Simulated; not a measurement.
**Run report: Al6N7, geometry relaxation (part 3 of 3)**

Continued. System: Al6N7 (slab, 13 atoms in the cell). Method: DFT r2SCAN, scalar-relativistic, plane waves, PAW, spin-polarised; cutoff 500 eV, 9×6×1 k-mesh, Gaussian smearing of 0.05 eV, collinear spins. The structure derives from an entry of the Crystallography Open Database. The input holds or restrains some coordinates. It belongs to a series of runs on one base structure; here: N put at a hollow Al-N-Al site.

Geometry of the input (Å; fractional positions):
```
3.1067  0.0000  0.0000
0.0000  4.9784  0.0000
0.0000  0.0000  25.2777
Al 0.0000  0.9983  0.3363
N  0.0000  0.6167  0.3363
Al 0.5000  0.4983  0.3717
N  0.5000  0.1167  0.3717
Al 0.5000  0.9983  0.4427
N  0.5000  0.6167  0.4427
Al 0.0000  0.4964  0.4761
N  0.0000  0.1167  0.4769
Al 0.0000  1.0038  0.5515
N  0.0000  0.6223  0.5490
Al 0.5000  0.4731  0.5739
N  0.5000  0.1217  0.5815
N  0.8333  0.3664  0.6345
```

Trajectory as extended XYZ (Å, eV, eV/Å), 13 frames, from step=1 to step=13:
```
13
Lattice="3.1067 0.0000 0.0000 0.0000 4.9784 0.0000 0.0000 0.0000 25.2777" Properties=species:S:1:pos:R:3:forces:R:3 step=1 energy=-5945.43502
Al    0.0000    4.9700    8.5000   -0.0001  -2.0068   2.1041
N     0.0000    3.0701    8.5000   -0.0004   0.9391   0.5246
Al    1.5533    2.4808    9.3968   -0.0003   1.0884  -1.9075
N     1.5533    0.5809    9.3968   -0.0017   0.3271  -1.4345
Al    1.5533    4.9700   11.1905   -0.0004  -0.4185   0.2860
N     1.5533    3.0701   11.1905    0.0042  -0.0216   0.3195
Al    0.0000    2.4710   12.0342    0.0014   0.2086   0.1175
N     0.0000    0.5807   12.0551   -0.0157   0.0703   0.1632
Al    0.0000    4.9971   13.9418   -0.0501  -0.6860  -0.3626
N     0.0000    3.0981   13.8787    0.1666   0.2776  -1.2514
Al    1.5533    2.3552   14.5066   -0.5638   1.1984   0.5743
N     1.5533    0.6059   14.6995   -0.7977  -1.8503  -1.6490
N     2.5889    1.8240   16.0395    1.2588   0.8728   2.5158
13
Lattice="3.1067 0.0000 0.0000 0.0000 4.9784 0.0000 0.0000 0.0000 25.2777" Properties=species:S:1:pos:R:3:forces:R:3 step=2 energy=-5945.98708
Al    0.0000    4.9700    8.5000    0.0000  -2.0024   2.1150
N     0.0000    3.0701    8.5000   -0.0005   0.9382   0.5220
Al    1.5533    2.4808    9.3968    0.0000   1.0899  -1.9128
N     1.5533    0.5809    9.3968   -0.0028   0.3306  -1.4565
Al    1.5533    4.9700   11.1905   -0.0130  -0.4219   0.1236
N     1.5533    3.0701   11.1905    0.0105   0.0331   0.3098
Al    0.0003    2.4729   12.0327    0.0054   0.0214   0.3472
N    -0.0007    0.5851   12.0445   -0.0168  -0.1296   0.1472
Al   -0.0090    4.9644   13.9043   -0.0041  -0.2055  -0.1097
N     0.0062    3.0738   13.8733    0.0561   0.2326  -0.5311
Al    1.5579    2.3739   14.6035   -0.3436   0.2192   0.1147
N     1.5434    0.5847   14.6443   -0.3494  -0.6785  -0.8504
N     2.6056    1.9123   16.2123    0.6585   0.5722   1.1804
13
Lattice="3.1067 0.0000 0.0000 0.0000 4.9784 0.0000 0.0000 0.0000 25.2777" Properties=species:S:1:pos:R:3:forces:R:3 step=3 energy=-5946.22445
Al    0.0000    4.9700    8.5000   -0.0001  -2.0075   2.1137
N     0.0000    3.0701    8.5000   -0.0007   0.9423   0.5102
Al    1.5533    2.4808    9.3968   -0.0003   1.1007  -1.8746
N     1.5533    0.5809    9.3968   -0.0035   0.3305  -1.4413
Al    1.5533    4.9700   11.1905   -0.0354  -0.5177  -0.0034
N     1.5533    3.0701   11.1905    0.0064  -0.0532   0.4050
Al    0.0003    2.4682   12.0458    0.0017   0.0426   0.1754
N    -0.0019    0.5776   12.0424   -0.0063  -0.0269   0.0891
Al   -0.0187    4.9486   13.8781    0.0010  -0.1665  -0.0553
N     0.0047    3.0698   13.8687    0.0173   0.0291  -0.1516
Al    1.5553    2.3862   14.6523   -0.1485  -0.1705   0.2478
N     1.5321    0.5796   14.5868   -0.0886   0.0146  -0.2854
N     2.6544    2.0602   16.3292    0.2572   0.4817   0.2719
13
Lattice="3.1067 0.0000 0.0000 0.0000 4.9784 0.0000 0.0000 0.0000 25.2777" Properties=species:S:1:pos:R:3:forces:R:3 step=4 energy=-5946.33517
Al    0.0000    4.9700    8.5000   -0.0002  -2.0132   2.1091
N     0.0000    3.0701    8.5000   -0.0009   0.9456   0.5014
Al    1.5533    2.4808    9.3968   -0.0012   1.1090  -1.8351
N     1.5533    0.5809    9.3968   -0.0033   0.3310  -1.4195
Al    1.5533    4.9700   11.1905   -0.0481  -0.5504  -0.0242
N     1.5533    3.0701   11.1905   -0.0055  -0.1024   0.4998
Al   -0.0003    2.4679   12.0599   -0.0048   0.0244   0.0353
N    -0.0025    0.5737   12.0473    0.0052   0.0139   0.0261
Al   -0.0231    4.9330   13.8695   -0.0073  -0.1665  -0.0921
N    -0.0027    3.0606   13.8751    0.0247   0.0144  -0.1072
Al    1.5460    2.3889   14.6929   -0.0548  -0.1169   0.4665
N     1.5272    0.5814   14.5568    0.0054   0.1668   0.0241
N     2.7161    2.2381   16.3795    0.0909   0.3417  -0.1847
13
Lattice="3.1067 0.0000 0.0000 0.0000 4.9784 0.0000 0.0000 0.0000 25.2777" Properties=species:S:1:pos:R:3:forces:R:3 step=5 energy=-5946.42285
Al    0.0000    4.9700    8.5000   -0.0003  -2.0159   2.1044
N     0.0000    3.0701    8.5000   -0.0008   0.9471   0.4960
Al    1.5533    2.4808    9.3968   -0.0015   1.1121  -1.8064
N     1.5533    0.5809    9.3968   -0.0028   0.3299  -1.4068
Al    1.5533    4.9700   11.1905   -0.0470  -0.5364  -0.0094
N     1.5533    3.0701   11.1905   -0.0089  -0.0759   0.5257
Al   -0.0004    2.4733   12.0683   -0.0084   0.0256   0.0031
N    -0.0025    0.5773   12.0498    0.0079   0.0350   0.0402
Al   -0.0223    4.9438   13.8701   -0.0061  -0.1547  -0.1399
N    -0.0050    3.0748   13.8777    0.0122   0.0111  -0.1734
Al    1.5419    2.4207   14.7351   -0.0863  -0.0687   0.6408
N     1.5282    0.6081   14.5531    0.0383   0.1759   0.1111
N     2.8313    2.3997   16.3550    0.1029   0.2102  -0.3845
13
Lattice="3.1067 0.0000 0.0000 0.0000 4.9784 0.0000 0.0000 0.0000 25.2777" Properties=species:S:1:pos:R:3:forces:R:3 step=6 energy=-5946.53720
Al    0.0000    4.9700    8.5000   -0.0003  -2.0202   2.1000
N     0.0000    3.0701    8.5000   -0.0011   0.9496   0.4883
Al    1.5533    2.4808    9.3968   -0.0026   1.1192  -1.7738
N     1.5533    0.5809    9.3968   -0.0030   0.3319  -1.3997
Al    1.5533    4.9700   11.1905   -0.0527  -0.5322   0.0168
N     1.5533    3.0701   11.1905   -0.0352  -0.0556   0.5297
Al   -0.0017    2.4772   12.0759   -0.0105   0.0264   0.0381
N    -0.0027    0.5804   12.0535    0.0088   0.0161   0.0226
Al   -0.0265    4.9448   13.8685   -0.0081  -0.1107  -0.1457
N    -0.0185    3.0779   13.8818   -0.0230   0.0260  -0.2428
Al    1.5239    2.4457   14.8032   -0.0730   0.0764   0.7357
N     1.5242    0.6268   14.5570    0.0478   0.0972   0.1199
N     2.9587    2.5377   16.3021    0.1529   0.0786  -0.4945
13
Lattice="3.1067 0.0000 0.0000 0.0000 4.9784 0.0000 0.0000 0.0000 25.2777" Properties=species:S:1:pos:R:3:forces:R:3 step=7 energy=-5946.63607
Al    0.0000    4.9700    8.5000   -0.0001  -2.0197   2.0953
N     0.0000    3.0701    8.5000   -0.0005   0.9509   0.4810
Al    1.5533    2.4808    9.3968   -0.0020   1.1191  -1.7384
N     1.5533    0.5809    9.3968   -0.0006   0.3296  -1.3894
Al    1.5533    4.9700   11.1905   -0.0135  -0.5029  -0.0197
N     1.5533    3.0701   11.1905   -0.0375   0.0287   0.5379
Al   -0.0022    2.4868   12.0862    0.0136   0.0794  -0.0804
N    -0.0006    0.5927   12.0503   -0.0017   0.0064   0.0334
Al   -0.0088    4.9792   13.8572    0.0033  -0.1053  -0.0365
N    -0.0149    3.1132   13.8715    0.0211   0.0019  -0.0413
Al    1.5358    2.5149   14.8867    0.0216  -0.0389   0.3443
N     1.5447    0.6773   14.5641   -0.0203   0.1776   0.1206
N     3.0850    2.6778   16.2356    0.0167  -0.0258  -0.3064
13
Lattice="3.1067 0.0000 0.0000 0.0000 4.9784 0.0000 0.0000 0.0000 25.2777" Properties=species:S:1:pos:R:3:forces:R:3 step=8 energy=-5946.65917
Al    0.0000    4.9700    8.5000    0.0000  -2.0254   2.0901
N     0.0000    3.0701    8.5000   -0.0001   0.9513   0.4780
Al    1.5533    2.4808    9.3968   -0.0001   1.1276  -1.7331
N     1.5533    0.5809    9.3968    0.0000   0.3322  -1.3720
Al    1.5533    4.9700   11.1905    0.0000  -0.4444   0.0834
N     1.5533    3.0701   11.1905    0.0001   0.0923   0.4377
Al    0.0001    2.4970   12.0844   -0.0045  -0.0045   0.1166
N     0.0001    0.5972   12.0585   -0.0026   0.0053  -0.0272
Al   -0.0017    4.9840   13.8653   -0.0036  -0.0911  -0.0490
N    -0.0021    3.1199   13.8731    0.0066  -0.0056  -0.1850
Al    1.5517    2.5261   14.9283   -0.0055   0.2149   0.3499
N     1.5513    0.6948   14.5870    0.0064  -0.0936  -0.0856
N     3.1045    2.7045   16.1968    0.0032  -0.0600  -0.1032
13
Lattice="3.1067 0.0000 0.0000 0.0000 4.9784 0.0000 0.0000 0.0000 25.2777" Properties=species:S:1:pos:R:3:forces:R:3 step=9 energy=-5946.62712 accepted=F
Al    0.0000    4.9700    8.5000    0.0001  -2.0141   2.0967
N     0.0000    3.0701    8.5000    0.0004   0.9589   0.4608
Al    1.5533    2.4808    9.3968    0.0018   1.1127  -1.6666
N     1.5533    0.5809    9.3968    0.0006   0.3294  -1.3935
Al    1.5533    4.9700   11.1905    0.0110  -0.3656   0.1354
N     1.5533    3.0701   11.1905    0.0383   0.1479   0.4455
Al    0.0023    2.5090   12.0962   -0.0218  -0.2098   0.0647
N     0.0004    0.6022   12.0630    0.0069  -0.0094  -0.1651
Al    0.0094    4.9784   13.8553   -0.0125   0.3271   0.0546
N     0.0135    3.1243   13.8768   -0.0286   0.1150   0.0307
Al    1.5718    2.5630   15.0594    0.1424  -0.1899  -0.7362
N     1.5622    0.7268   14.5869    0.0227  -0.1804   0.0280
N     3.1370    2.7496   16.1528   -0.1588  -0.0197   0.6450
13
Lattice="3.1067 0.0000 0.0000 0.0000 4.9784 0.0000 0.0000 0.0000 25.2777" Properties=species:S:1:pos:R:3:forces:R:3 step=10 energy=-5946.66893
Al    0.0000    4.9700    8.5000    0.0000  -2.0151   2.0993
N     0.0000    3.0701    8.5000    0.0000   0.9582   0.4685
Al    1.5533    2.4808    9.3968    0.0000   1.1116  -1.6781
N     1.5533    0.5809    9.3968    0.0001   0.3261  -1.4031
Al    1.5533    4.9700   11.1905    0.0008  -0.5104  -0.1449
N     1.5533    3.0701   11.1905   -0.0012   0.0553   0.6463
Al   -0.0002    2.4939   12.1047    0.0039   0.0537  -0.2497
N     0.0000    0.5979   12.0426    0.0005   0.0075   0.1102
Al    0.0010    4.9725   13.8331    0.0011   0.0688   0.1089
N     0.0011    3.1160   13.8818   -0.0022   0.0401   0.1536
Al    1.5544    2.5366   14.9940    0.0026  -0.1710  -0.0566
N     1.5545    0.6984   14.5524   -0.0032   0.0258   0.0756
N     3.1080    2.6521   16.2114   -0.0025   0.0491  -0.1299
13
Lattice="3.1067 0.0000 0.0000 0.0000 4.9784 0.0000 0.0000 0.0000 25.2777" Properties=species:S:1:pos:R:3:forces:R:3 step=11 energy=-5946.67430
Al    0.0000    4.9700    8.5000    0.0000  -2.0258   2.0902
N     0.0000    3.0701    8.5000    0.0000   0.9531   0.4759
Al    1.5533    2.4808    9.3968    0.0001   1.1272  -1.7241
N     1.5533    0.5809    9.3968    0.0001   0.3321  -1.3710
Al    1.5533    4.9700   11.1905    0.0019  -0.4368   0.0504
N     1.5533    3.0701   11.1905    0.0034   0.1062   0.4625
Al    0.0002    2.4993   12.0886   -0.0027  -0.0363   0.1249
N     0.0001    0.5991   12.0574   -0.0018  -0.0152  -0.0483
Al    0.0003    4.9769   13.8558   -0.0012  -0.0462  -0.0533
N     0.0007    3.1173   13.8772   -0.0026  -0.0291  -0.0119
Al    1.5535    2.5284   14.9828   -0.0080   0.0413  -0.0005
N     1.5535    0.6913   14.5787    0.0018   0.0242  -0.0026
N     3.1056    2.6715   16.1915    0.0096   0.0056   0.0027
13
Lattice="3.1067 0.0000 0.0000 0.0000 4.9784 0.0000 0.0000 0.0000 25.2777" Properties=species:S:1:pos:R:3:forces:R:3 step=12 energy=-5946.67495
Al    0.0000    4.9700    8.5000    0.0000  -2.0222   2.0916
N     0.0000    3.0701    8.5000    0.0000   0.9546   0.4726
Al    1.5533    2.4808    9.3968   -0.0001   1.1231  -1.7059
N     1.5533    0.5809    9.3968   -0.0001   0.3303  -1.3768
Al    1.5533    4.9700   11.1905   -0.0017  -0.4704  -0.0050
N     1.5533    3.0701   11.1905   -0.0032   0.0744   0.5295
Al   -0.0002    2.4965   12.0945    0.0028   0.0052  -0.0219
N    -0.0001    0.5973   12.0537    0.0024   0.0063   0.0158
Al    0.0001    4.9748   13.8511    0.0014   0.0170  -0.0050
N    -0.0006    3.1161   13.8785    0.0037   0.0145  -0.0068
Al    1.5539    2.5340   14.9837    0.0236  -0.0239   0.0070
N     1.5535    0.6955   14.5740   -0.0020  -0.0075   0.0020
N     3.1106    2.6797   16.1927   -0.0275  -0.0026   0.0037
13
Lattice="3.1067 0.0000 0.0000 0.0000 4.9784 0.0000 0.0000 0.0000 25.2777" Properties=species:S:1:pos:R:3:forces:R:3 step=13 energy=-5946.67495
Al    0.0000    4.9700    8.5000    0.0000  -2.0223   2.0916
N     0.0000    3.0701    8.5000    0.0000   0.9546   0.4727
Al    1.5533    2.4808    9.3968   -0.0001   1.1232  -1.7059
N     1.5533    0.5809    9.3968   -0.0001   0.3303  -1.3768
Al    1.5533    4.9700   11.1905   -0.0017  -0.4704  -0.0048
N     1.5533    3.0701   11.1905   -0.0032   0.0745   0.5292
Al   -0.0002    2.4965   12.0945    0.0028   0.0052  -0.0215
N    -0.0001    0.5973   12.0537    0.0024   0.0062   0.0154
Al    0.0001    4.9748   13.8511    0.0014   0.0169  -0.0050
N    -0.0006    3.1161   13.8785    0.0036   0.0144  -0.0068
Al    1.5539    2.5340   14.9837    0.0237  -0.0238   0.0067
N     1.5535    0.6955   14.5740   -0.0019  -0.0071   0.0013
N     3.1106    2.6797   16.1927   -0.0270  -0.0021   0.0039
```

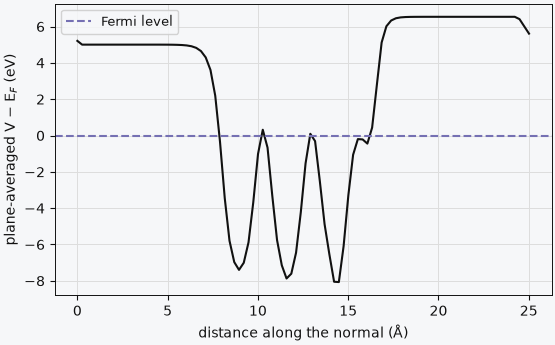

Figure 1. Plane average of the electrostatic potential energy of an electron across the cell, from the Fermi level. The vacuum level lies 6.54 eV above the Fermi level on the upper side and 5.00 eV on the lower.

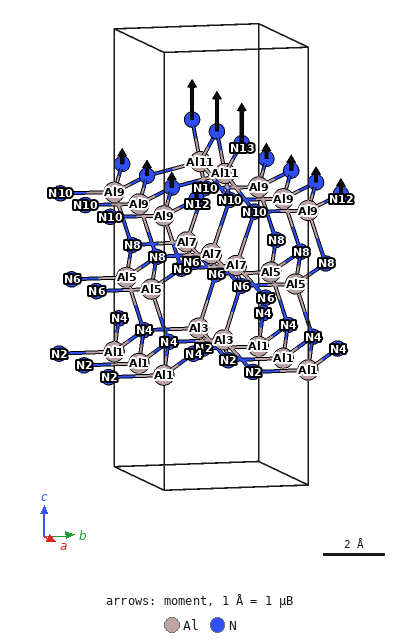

Figure 2. Magnetic moments of the sites as black arrows (ball-and-stick view of the 2 × 1 repeat of the cell, with the vacuum cut short, seen slightly off an axis; bonded neighbours outside the cell are drawn too; atoms are numbered from 1 in the order of the input); small moments hardly show. The run is collinear, so the axis drawn is arbitrary. Site moments: N13 (1.37 μB); N12 (0.55 μB); N10 (0.23 μB); N8 (0.06 μB). They are counted near the atoms and needn't add up to the moment of the cell.

Summary:

```json
{"quantity": "outcome", "value": "converged under the restraints of the input"}
{"quantity": "electrons treated", "value": "53"}
{"quantity": "free energy", "value": "−5946.6749 eV"}
{"quantity": "work function, top face", "value": "6.54 eV"}
{"quantity": "work function, bottom face", "value": "5.00 eV"}
{"quantity": "Fermi energy", "value": "−1.235 eV"}
{"quantity": "gap on the k-point mesh", "value": "none (metallic)"}
{"quantity": "net moment of the cell", "value": "3.00 μB"}
{"quantity": "integrated absolute moment", "value": "3.15 μB"}
{"quantity": "final volume", "value": "390.95 Å³"}
{"quantity": "work function (upper face)", "value": "6.54 eV"}
{"quantity": "largest force (length of the vector) at the end, held atoms and coordinates included", "value": "2.909 eV/Å"}
{"quantity": "wall time", "value": "9.3 min (CPU time 18 min)"}
{"quantity": "peak memory", "value": "2.1 GiB"}
```

Remarks:

The electronic state found may not be the lowest one.

Hardware used: 2 threads of AMD EPYC 9R45 (Zen 5). The host was shared, and the program was a development build.
